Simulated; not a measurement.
# NbN: single-point calculation (part 2 of 2)

Continued. System: NbN (Fm-3m, 4 atoms in the cell). Method: DFT LDA+U+J, scalar-relativistic, plane waves, PAW, U = 4 eV, J = 0.5 eV on Nb atom 1 d; U = 4 eV, J = 0.5 eV on Nb atom 3 d, spin-polarised; cutoff 420 eV, 7×7×7 k-mesh, Gaussian smearing of 0.05 eV, collinear spins. The structure derives from an entry of the Crystallography Open Database. It belongs to a series of runs on one base structure; here: ferromagnetic start, free, natural orbitals of the symmetric run filled by rank.

Geometry of the input (Å; fractional positions):
```
0.0000  2.1945  2.1945
2.1945  0.0000  2.1945
4.3890  4.3890  0.0000
Nb 0.5000  0.5000  0.2500
N  0.0000  0.0000  0.0000
Nb 0.5000  0.5000  0.7500
N  0.0000  -0.0000  0.5000
```

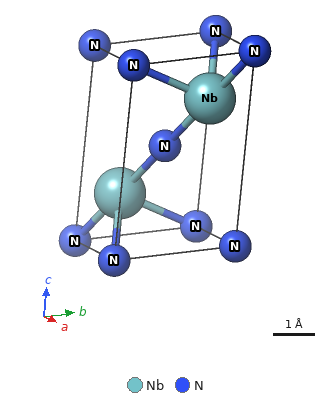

*The structure as given in the input (ball-and-stick view of the reduced cell, seen slightly off an axis).*

## Output, continued
```
SCF iter  40: F=-9629.587269 eV  HF=-9629.587269 eV  |F-HF|=6.07e-8  |Δ(HF+E_count)|=   5.85e-7  Δρ=6.89e-6 (↑6.89e-6 ↓4.99e-6)  dr2=7.64e-10  dr2_m=1.36e-8  M=-0.034 μB ∫|m|=0.036 μB  β_m=0.35  ethr=2.33e-12  ⟨swp⟩=5.1  Hψ=46466  notcnv=0
iter 41 did not close the SCF: its close was put off for a magnetic moment that had not settled (scf_convergence_deferred on its scf_iter line)
SCF iter  41: F=-9629.587270 eV  HF=-9629.587270 eV  |F-HF|=5.27e-8  |Δ(HF+E_count)|=   7.51e-7  Δρ=6.65e-6 (↑6.65e-6 ↓4.67e-6)  dr2=1.47e-9  dr2_m=1.19e-8  M=-0.034 μB ∫|m|=0.035 μB  β_m=1.00  ethr=2.12e-12  ⟨swp⟩=5.4  Hψ=47692  notcnv=0
iter 42 did not close the SCF: its close was put off for a magnetic moment that had not settled (scf_convergence_deferred on its scf_iter line)
SCF iter  42: F=-9629.587270 eV  HF=-9629.587270 eV  |F-HF|=4.66e-8  |Δ(HF+E_count)|=   4.14e-7  Δρ=6.15e-6 (↑6.15e-6 ↓4.52e-6)  dr2=8.71e-10  dr2_m=1.09e-8  M=-0.033 μB ∫|m|=0.034 μB  β_m=0.14  ethr=2.12e-12  ⟨swp⟩=5.1  Hψ=45619  notcnv=0
iter 43 did not close the SCF: its close was put off for a magnetic moment that had not settled (scf_convergence_deferred on its scf_iter line)
SCF iter  43: F=-9629.587271 eV  HF=-9629.587271 eV  |F-HF|=3.54e-8  |Δ(HF+E_count)|=   7.51e-7  Δρ=6.02e-6 (↑6.02e-6 ↓4.45e-6)  dr2=3.40e-9  dr2_m=9.80e-9  M=-0.033 μB ∫|m|=0.034 μB  β_m=0.25  ethr=2.12e-12  ⟨swp⟩=5.3  Hψ=47769  notcnv=0
iter 44 did not close the SCF: its close was put off for a magnetic moment that had not settled (scf_convergence_deferred on its scf_iter line)
SCF iter  44: F=-9629.587272 eV  HF=-9629.587272 eV  |F-HF|=2.77e-8  |Δ(HF+E_count)|=   8.28e-7  Δρ=5.05e-6 (↑5.05e-6 ↓4.85e-6)  dr2=2.57e-9  dr2_m=8.52e-9  M=-0.033 μB ∫|m|=0.033 μB  β_m=1.00  ethr=2.12e-12  ⟨swp⟩=5.0  Hψ=49340  notcnv=0
iter 45 did not close the SCF: its close was put off for a magnetic moment that had not settled (scf_convergence_deferred on its scf_iter line)
SCF iter  45: F=-9629.587272 eV  HF=-9629.587272 eV  |F-HF|=1.27e-8  |Δ(HF+E_count)|=   7.88e-7  Δρ=5.07e-6 (↑4.38e-6 ↓5.07e-6)  dr2=1.12e-8  dr2_m=4.51e-9  M=-0.031 μB ∫|m|=0.031 μB  β_m=1.00  ethr=2.12e-12  ⟨swp⟩=5.2  Hψ=50917  notcnv=0
iter 46 did not close the SCF: its close was put off for a magnetic moment that had not settled (scf_convergence_deferred on its scf_iter line)
SCF iter  46: F=-9629.587272 eV  HF=-9629.587272 eV  |F-HF|=1.27e-8  |Δ(HF+E_count)|=   5.67e-8  Δρ=4.53e-6 (↑4.53e-6 ↓2.71e-6)  dr2=3.71e-9  dr2_m=3.45e-9  M=-0.033 μB ∫|m|=0.033 μB  β_m=0.90  ethr=2.12e-12  ⟨swp⟩=4.8  Hψ=46328  notcnv=0
iter 47 did not close the SCF: its close was put off for a magnetic moment that had not settled (scf_convergence_deferred on its scf_iter line)
SCF iter  47: F=-9629.587273 eV  HF=-9629.587273 eV  |F-HF|=2.56e-9  |Δ(HF+E_count)|=   2.49e-7  Δρ=3.39e-6 (↑3.39e-6 ↓2.31e-6)  dr2=6.38e-9  dr2_m=8.40e-10  M=-0.033 μB ∫|m|=0.033 μB  β_m=0.95  ethr=2.12e-12  ⟨swp⟩=4.7  Hψ=47038  notcnv=0
iter 48 did not close the SCF: its close was put off for a magnetic moment that had not settled (scf_convergence_deferred on its scf_iter line)
SCF iter  48: F=-9629.587273 eV  HF=-9629.587273 eV  |F-HF|=1.27e-9  |Δ(HF+E_count)|=   2.03e-8  Δρ=2.32e-6 (↑2.32e-6 ↓1.53e-6)  dr2=3.75e-9  dr2_m=5.77e-10  M=-0.033 μB ∫|m|=0.033 μB  β_m=0.98  ethr=2.12e-12  ⟨swp⟩=5.5  Hψ=48956  notcnv=0
iter 49 did not close the SCF: its close was put off for a magnetic moment that had not settled (scf_convergence_deferred on its scf_iter line)
SCF iter  49: F=-9629.587273 eV  HF=-9629.587273 eV  |F-HF|=8.28e-10  |Δ(HF+E_count)|=   1.23e-8  Δρ=1.99e-6 (↑1.99e-6 ↓1.45e-6)  dr2=3.38e-9  dr2_m=2.37e-10  M=-0.033 μB ∫|m|=0.033 μB  β_m=0.99  ethr=2.12e-12  ⟨swp⟩=4.9  Hψ=46347  notcnv=0
iter 50 did not close the SCF: its close was put off for a magnetic moment that had not settled (scf_convergence_deferred on its scf_iter line)
SCF iter  50: F=-9629.587273 eV  HF=-9629.587273 eV  |F-HF|=5.00e-10  |Δ(HF+E_count)|=   6.00e-9  Δρ=9.81e-7 (↑9.81e-7 ↓7.40e-7)  dr2=3.41e-10  dr2_m=1.81e-10  M=-0.033 μB ∫|m|=0.033 μB  β_m=0.99  ethr=2.12e-12  ⟨swp⟩=4.6  Hψ=40743  notcnv=0
iter 51 did not close the SCF: its close was put off for a magnetic moment that had not settled (scf_convergence_deferred on its scf_iter line)
SCF iter  51: F=-9629.587273 eV  HF=-9629.587273 eV  |F-HF|=4.26e-10  |Δ(HF+E_count)|=   4.04e-9  Δρ=6.76e-7 (↑6.76e-7 ↓4.97e-7)  dr2=3.53e-11  dr2_m=1.21e-10  M=-0.033 μB ∫|m|=0.033 μB  β_m=1.00  ethr=1.00e-12  ⟨swp⟩=4.5  Hψ=38635  notcnv=0
iter 52 did not close the SCF: its close was put off for a magnetic moment that had not settled (scf_convergence_deferred on its scf_iter line)
SCF iter  52: F=-9629.587273 eV  HF=-9629.587273 eV  |F-HF|=3.46e-10  |Δ(HF+E_count)|=   3.44e-9  Δρ=5.66e-7 (↑5.66e-7 ↓4.02e-7)  dr2=8.64e-12  dr2_m=8.86e-11  M=-0.034 μB ∫|m|=0.034 μB  β_m=1.00  ethr=1.00e-12  ⟨swp⟩=4.4  Hψ=38418  notcnv=0
iter 53 did not close the SCF: its close was put off for a magnetic moment that had not settled (scf_convergence_deferred on its scf_iter line)
SCF iter  53: F=-9629.587273 eV  HF=-9629.587273 eV  |F-HF|=3.07e-10  |Δ(HF+E_count)|=   2.45e-9  Δρ=5.48e-7 (↑5.48e-7 ↓3.59e-7)  dr2=1.07e-11  dr2_m=7.83e-11  M=-0.034 μB ∫|m|=0.034 μB  β_m=1.00  ethr=1.00e-12  ⟨swp⟩=4.0  Hψ=37446  notcnv=0
iter 54 did not close the SCF: its close was put off for a magnetic moment that had not settled (scf_convergence_deferred on its scf_iter line)
SCF iter  54: F=-9629.587273 eV  HF=-9629.587273 eV  |F-HF|=1.96e-10  |Δ(HF+E_count)|=   5.41e-9  Δρ=4.67e-7 (↑4.67e-7 ↓2.85e-7)  dr2=1.33e-11  dr2_m=5.20e-11  M=-0.034 μB ∫|m|=0.034 μB  β_m=1.00  ethr=1.00e-12  ⟨swp⟩=4.6  Hψ=39595  notcnv=0
SCF iter  55: F=-9629.587273 eV  HF=-9629.587273 eV  |F-HF|=5.82e-11  |Δ(HF+E_count)|=   6.13e-9  Δρ=2.96e-7 (↑2.96e-7 ↓2.02e-7)  dr2=2.18e-11  dr2_m=1.88e-11  M=-0.034 μB ∫|m|=0.034 μB  ethr=1.00e-12  ⟨swp⟩=4.0  Hψ=41818  notcnv=0
WARN: hamiltonian.hubbard: on 2 of 4 specified blocks the occupation matrix of this SCF's result fails the test of the specified filling. At site 0 ↑ (sites count from 0 in the list of atoms of the cell that this SCF solves) the least filled combination of the orbitals specified full has occupation 0.445, and the fullest combination of the orbitals specified empty has occupation 0.442; the filling counts as kept where the first is at least 0.75 and exceeds the second by more than 0.25. The same holds at site 2 ↑. The state of this SCF's result may not hold the specified filling, though these bounds can also misjudge a state that does. This warning does not say which state is lower in energy, or whether the specified filling is a self-consistent state at all; see hamiltonian.hubbard.sites[].starting_ns, Limitations, and scf.initial_density.shell_occupations in the input reference
SCF 1 converged in 55 iterations: F = -9629.587273 eV  dr2 = 2.18e-11
  greatest PAW one-centre occupation: 0.997 electrons in one spin orbital (limit 2), on the Nb atom at site 2 (counted from 0), in its partial waves of l = 0
SCF converged after 55 iterations
Magnetization: -0.0339 μB (17.9831 up, 18.0169 down)
Absolute magnetization: 0.0339 μB (∫|ρ↑−ρ↓|, with the PAW one-centre terms)
Spin contamination: 0.0003 ħ² per cell (⟨S²⟩ above its minimum at these occupations)
Per-site moments (μB) at R_I (Å): [(-0.008807757052449721, 0.9052315511250002), (-0.0011614732457978687, 0.9052315511250002), (-0.008807757052449744, 0.9052315511250002), (-0.0011614732457978603, 0.9052315511250002)]
Free energy (F): -9629.587273 eV
Harris-Foulkes:  -9629.587273 eV  (|F-HF|=5.82e-11)
Internal energy: -9629.584030 eV  (E = F + TS)
E sigma→0 (E₀):  -9629.585652 eV
Entropy (-TS):   -0.003243 eV (-0.811 meV/atom)
Fermi energy:    20.452203 eV
--- Per-component energies (eV) ---
  E_band       = -23.992631
  E_kinetic    = 1057.788166
  E_local      = -1450.539771  (includes V_loc(G=0)·N_el)
  E_nonlocal   = 338.743354
  E_hartree    = 434.670296
  E_xc         = -471.313333
  E_vxc        = -581.895236  (∫ρ·V_xc dr)
  E_hubbard    = 8.172549  (on-site DFT+U / exact-exchange correction)
  E_vhub       = 2.657915  (the Hubbard potential's part of the band-sum identity)
  E_paw        = -6165.141301  (= ΣΔE_a)
  E_vpaw       = -260.087857  (= ΣTr[D̂ρ^β])
  E_aug_tail   = 0.000189  (compensation charges beyond the density's cutoff)
  E_ewald      = -3382.975656
  E_core_change = 1.011477  (= ΣΔE_core)
  E_smearing   = -0.003243  (= −TS)
  E_closure    = 0.000000  (closes the sum)
  Σ components = -9629.587273   (vs F -9629.587273, Δ=0.00e0)
--- DFT+U+J on-site energies (Liechtenstein; fll double counting; per corrected site; eV) ---
  site 0 (l=d): U=4.0000  J=0.5000  Tr N=3.9106  E_int=25.916966  E_dc=21.830692  E_U=4.086274
  site 2 (l=d): U=4.0000  J=0.5000  Tr N=3.9106  E_int=25.916966  E_dc=21.830692  E_U=4.086274
--- Specified on-site occupations, and those of the state reported ---
  electrons in the specified blocks: 4.2000 specified, 7.8212 found
  site 0 (l=d) ↑: largest change of an orbital's occupation 0.5248; electrons 2.0000 specified, 1.9475 found; spectral distance 0.9457
  site 2 (l=d) ↑: largest change of an orbital's occupation 0.5248; electrons 2.0000 specified, 1.9475 found; spectral distance 0.9457
  site 0 (l=d) ↓: largest change of an orbital's occupation 0.4336; electrons 0.1000 specified, 1.9632 found; spectral distance 0.8475
  site 2 (l=d) ↓: largest change of an orbital's occupation 0.4336; electrons 0.1000 specified, 1.9632 found; spectral distance 0.8475
--- Forces (eV/Å), atoms counted from 1 ---
  atom   1  Nb     0.00000000     0.00000000     0.00000000
  atom   2  N      0.00000000     0.00000000     0.00000000
  atom   3  Nb     0.00000000     0.00000000     0.00000000
  atom   4  N      0.00000000     0.00000000     0.00000000
  max |Σ_I F_I| component: 7.89e-31 eV/Å
--- Stress (GPa, compression-positive) ---
       -5.268496      -0.295360       0.295489
       -0.295360      -5.268434       0.295492
        0.295489       0.295492      -5.268427
  P = ⅓ Tr σ = -5.2685 GPa (-52.685 kbar)
--- Band table (eV; the first three rows and the last of 344) ---
  k-point 0 ↑: bands = ["-35.9947", "-35.8488", "-12.7620", "-11.7925", "-11.7925", "-11.6989", "-11.6989", "-11.6945", "3.0379", "5.6922", "11.3152", "13.5870", "13.5870", "17.1694", "17.1694", "17.1702", "18.4590", "18.4590", "18.4803", "20.7828", "20.7828", "21.9859", "21.9860", "22.4877"]
  k-point 1 ↑: bands = ["-35.9879", "-35.8563", "-12.7131", "-11.7879", "-11.7879", "-11.7519", "-11.7036", "-11.7036", "3.1530", "5.5255", "11.5542", "13.6898", "13.6898", "16.5701", "16.7489", "16.7489", "18.6545", "18.6546", "18.8016", "21.2555", "21.2555", "21.7462", "21.7462", "21.9621"]
  k-point 2 ↑: bands = ["-35.9685", "-35.8770", "-12.5742", "-11.9100", "-11.7750", "-11.7750", "-11.7166", "-11.7166", "3.4795", "5.0952", "12.2053", "13.9951", "13.9951", "15.4554", "15.9526", "15.9526", "19.0766", "19.0767", "19.2470", "21.0768", "21.1408", "21.1409", "22.3525", "22.3525"]
  k-point 171 ↓: bands = ["-35.8505", "-35.8112", "-12.7098", "-12.5402", "-12.1428", "-12.0198", "-11.9012", "-11.8298", "4.2322", "5.4825", "11.7009", "13.7848", "13.7905", "14.6257", "14.6310", "15.8230", "17.2988", "21.2752", "21.7421", "22.3938", "22.9899", "23.0680", "23.6106", "24.9604"]
Occupation matrices written to [file]
--- Löwdin populations: 4 sites ---
  site symbol       q [e]    m [muB]
     0     Nb     12.2804    -0.0157
     1      N      5.6501    -0.0010
     2     Nb     12.2804    -0.0157
     3      N      5.6501    -0.0010
  spilling = 0.003860 (of n_electrons = 36.000000)
--- Occupation matrices: 2 shells (run DFT+U table (all-electron-ortho-atomic); ε = 7.75e-4) ---
  Nb0 d_4D: site group Oh (m-3m); on the run's cell D3d (-3m)
  Nb0 d_4D up     Tr n = 1.9475  λ = 0.308 0.308 0.442 0.445 0.445  [2× z2 0.50 (Eg 1.00) Eg(1.00)/Eg(1.00) | xy 0.33 (T2g 1.00) T2g(1.00)/A1g(1.00) | 2× yz 0.33 (T2g 1.00) T2g(1.00)/Eg(1.00)]
  Nb0 d_4D dn     Tr n = 1.9632  λ = 0.308 0.308 0.447 0.447 0.454  [2× z2 0.50 (Eg 1.00) Eg(1.00)/Eg(1.00) | 2× yz 0.33 (T2g 1.00) T2g(1.00)/Eg(1.00) | xy 0.33 (T2g 1.00) T2g(1.00)/A1g(1.00)]
  specified occupation → Nb0 d_4D up: matrix, ‖Δ‖_F = 0.9457, Tr Δ = +0.0525, displaced = 1.0234, d_λ = 0.9457; orbital distance = 0.0480
  specified occupation → Nb0 d_4D dn: matrix, ‖Δ‖_F = 0.8475, Tr Δ = -1.8632, displaced = 0.9316, d_λ = 0.8475; orbital distance = 0.0000
  Nb2 d_4D: site group Oh (m-3m); on the run's cell D3d (-3m)
  Nb2 d_4D up     Tr n = 1.9475  λ = 0.308 0.308 0.442 0.445 0.445  [2× z2 0.50 (Eg 1.00) Eg(1.00)/Eg(1.00) | xy 0.33 (T2g 1.00) T2g(1.00)/A1g(1.00) | 2× yz 0.33 (T2g 1.00) T2g(1.00)/Eg(1.00)]
  Nb2 d_4D dn     Tr n = 1.9632  λ = 0.308 0.308 0.447 0.447 0.454  [2× z2 0.50 (Eg 1.00) Eg(1.00)/Eg(1.00) | 2× yz 0.33 (T2g 1.00) T2g(1.00)/Eg(1.00) | xy 0.33 (T2g 1.00) T2g(1.00)/A1g(1.00)]
  specified occupation → Nb2 d_4D up: matrix, ‖Δ‖_F = 0.9457, Tr Δ = +0.0525, displaced = 1.0234, d_λ = 0.9457; orbital distance = 0.0480
  specified occupation → Nb2 d_4D dn: matrix, ‖Δ‖_F = 0.8475, Tr Δ = -1.8632, displaced = 0.9316, d_λ = 0.8475; orbital distance = 0.0000
  Tr n, λ and their labels are of the run-group-symmetrised matrices; stabiliser: 24 of 48 elements of G0×{1,Θ} (closed), max defect 2.5e-5 at τ = 1.6e-4
```

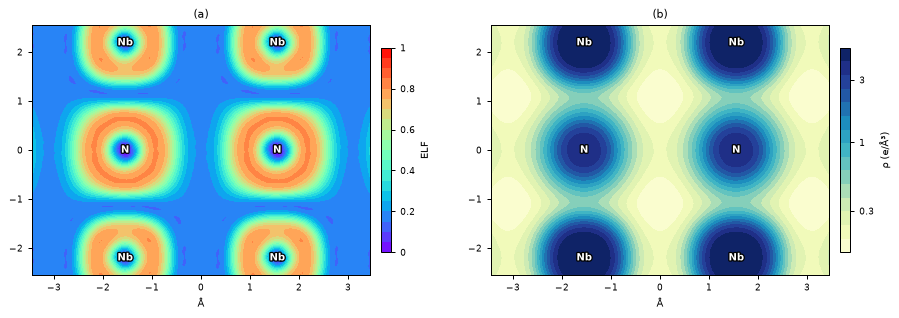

*(a) electron localisation function; (b) valence charge density (pseudo) on the (11̄0) plane of the calculation cell.*

The plane passes through Nb and N nuclei. Nb–N (2.19 Å): ρ at the midpoint is about 0.55 e/Å³; the ELF is about 0.15 at the midpoint; a polar contact without a shared pair, in a metal. Away from the nuclei the density in this plane falls to 0.15 e/Å³ at its lowest. The strong features right at Nb lie inside the PAW spheres (semicore, d or f shells) and say nothing about bonding. In a PAW calculation such maps are meaningful between the atoms, not at the nuclei.

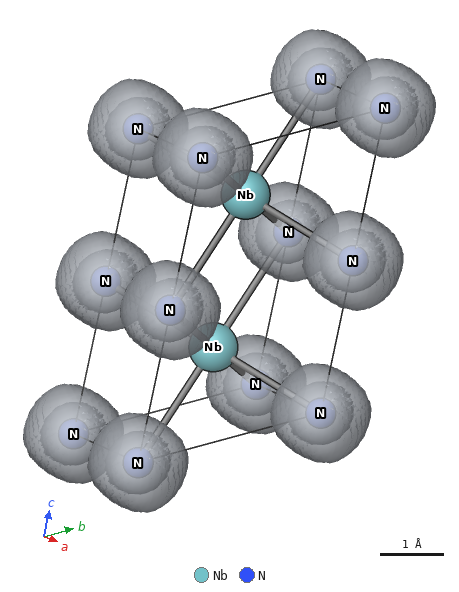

*Isosurface of the electron localisation function at 0.75 (grey), seen slightly off an axis. Only the valence region is drawn (cores and ρ < 0.01 e/Å³ removed). Sticks mark near contacts. The outline is the calculation cell.*

Values along some short contacts: Nb–N (2.19 Å): the ELF is about 0.15 at the midpoint; a polar contact without a shared pair, in a metal.

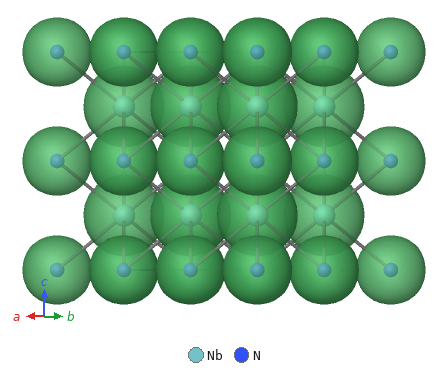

*Isosurface of the valence electron density at 0.8 e/Å³ (green), seen along [110]. Sticks mark near contacts. The outline is the calculation cell.*

At this value the density breaks into separate islands; it holds about 70 % of the electrons treated as valence (semicore included). It is pinched off along the Nb–N (2.19 Å) contacts. On the grid the lowest density along these lines, outside the cores, is 0.54 e/Å³ (Nb–N, 2.19 Å).

## Summary

```tsv
quantity	value
outcome	converged
space group (tolerance 0.01 Å)	Fm-3m (225)
electrons treated	36
free energy	−9629.5873 eV
Fermi energy	20.452 eV
gap on the k-point mesh	none (metallic)
net moment of the cell	−0.03 μB
integrated absolute moment	0.03 μB
pressure	−5.27 GPa
largest force (length of the vector)	under 0.001 eV/Å
hardware	2 threads of AMD EPYC (Zen 5), 16 GiB of memory available, shared host
wall time	32 s (CPU time 61 s)
peak memory	0.67 GiB
```

## Notes

Warnings of the run: the typed occupations were not kept; the occupation matrices lower the symmetry. The cell is under a tension of 5.3 GPa at this level, so it is not at its volume of zero pressure.
